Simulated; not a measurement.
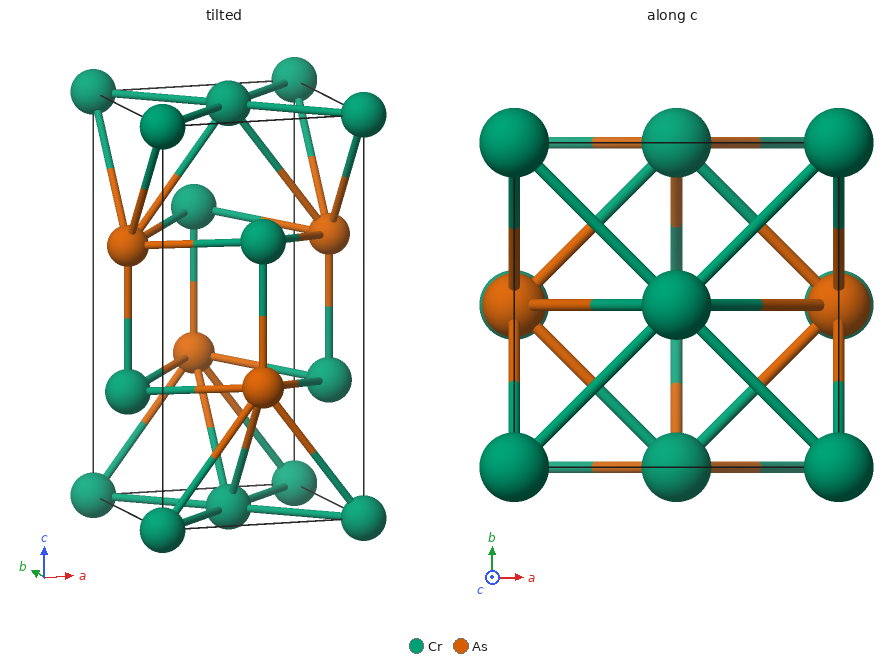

Structure drawing (ball-and-stick), viewed slightly off an axis and along the c axis. The frame is the conventional unit cell; atoms at its boundary are shown with their periodic copies. Cell: a = 3.56 Å, b = 3.56 Å, c = 6.86 Å, α = 90.00°, β = 90.00°, γ = 90.00°.

The structure was taken from a structure as deposited in the Crystallography Open Database. The cell was then strained or its atoms displaced on purpose. It went into a calculation with the program.

Q: Describe the arrangement of the atoms.

A: The formula is Cr$_{2}$As. Space group: P4/nmm (No. 129). Lattice: primitive tetragonal. The cell has 6 atoms, namely 4 Cr, 2 As.

Electronic-structure method: DFT PBEsol, scalar-relativistic, plane waves, PAW. Parameters: 420 eV cutoff, k-point mesh 10×10×6, Gaussian smearing of 0.1 eV, collinear spins.

Q: Which atoms carry magnetic moments in this run, and how do they order?

A: The state reached is ferrimagnetic. Sizes: Cr 0.7 to 2.0 μB; net moment 2.7 μB in the run's cell of 6 atoms.

Q: Is the electronic structure metallic or gapped?

A: No gap: in this calculation bands cross the Fermi level.

Q: Do the forces and the stress vanish for this geometry?

A: No. The largest force is 2.22 eV/Å, on As. The pressure is -14.2 GPa, so the cell would contract.

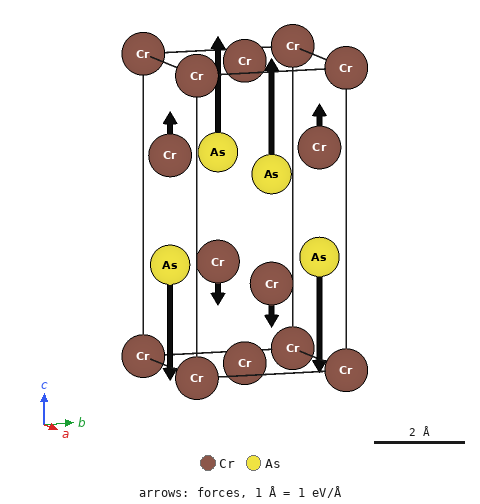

The forces as arrows. The run's cell of 6 atoms is drawn.

Time and hardware: the PBEsol single point behind this (6 atoms in its input) needed 72 s (wall time) on one thread of Intel Xeon 6975P-C (Granite Rapids), with a peak memory of 0.92 GiB. Command: `dft run input.yaml --threads 1 --pin off --max-ram 2560MiB --backend cpu --events-out ev --progress --plain --runs-dir out`. The host was shared, so the time is rough. The program was a development build.
